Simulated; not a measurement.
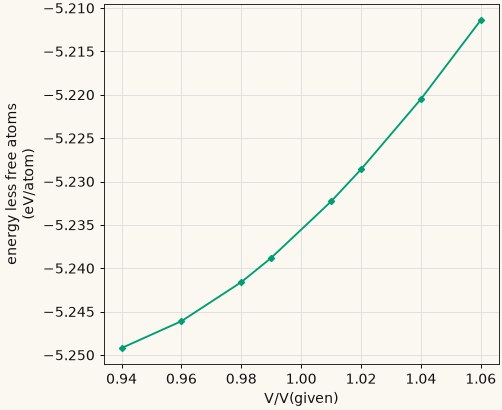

Plotted: energy less free atoms against V/V(given).

How it was computed, with an electronic-structure code: periodic Kohn-Sham DFT of a crystal at fixed atoms, scaled to the stated factor times the given cell; pressure positive in compression, energy less spherical unpolarised free atoms. Level: LDA.

### For which of these solids was it computed?
A. LiF, Fm-3m (No. 225), 8.2 Å³/atom
B. Sb, R-3m (No. 166), 30.0 Å³/atom
C. LiAg, Pm-3m (No. 221), 15.9 Å³/atom

A, LiF: energy less free atoms from −5.2492 eV/atom to −5.2114 eV/atom. The others give: LiAg, energy less free atoms from −3.1292 eV/atom to −3.0693 eV/atom; Sb, energy less free atoms from −4.8089 eV/atom to −4.7815 eV/atom, V0 29.58 Å³/atom, B0 60.7 GPa.

For LiAg, limits of the calculation: the volumes run don't bracket the minimum of the energy, so any equilibrium value is extrapolated.

For LiF, limits of the calculation: the volumes run don't bracket the minimum of the energy, so any equilibrium value is extrapolated.

For Sb, limits of the calculation: no spin-orbit coupling on heavy atoms; the atomic fractions, and in a volume scan the shape, are frozen while scaling, which makes layered, chain and framework solids too stiff.

Cost: 25 timed runs behind this (inputs of 2 atoms) took 3.1 to 78 s of wall time each (median 12 s), on one thread of Arm Neoverse V1 or Arm Neoverse V2. Launch command: `dft run input.yaml --threads 1 --pin off --max-ram 3072MiB --backend cpu --events-out ev --progress --plain --runs-dir out`. The hosts were shared, so the times are rough. The program was a development build.
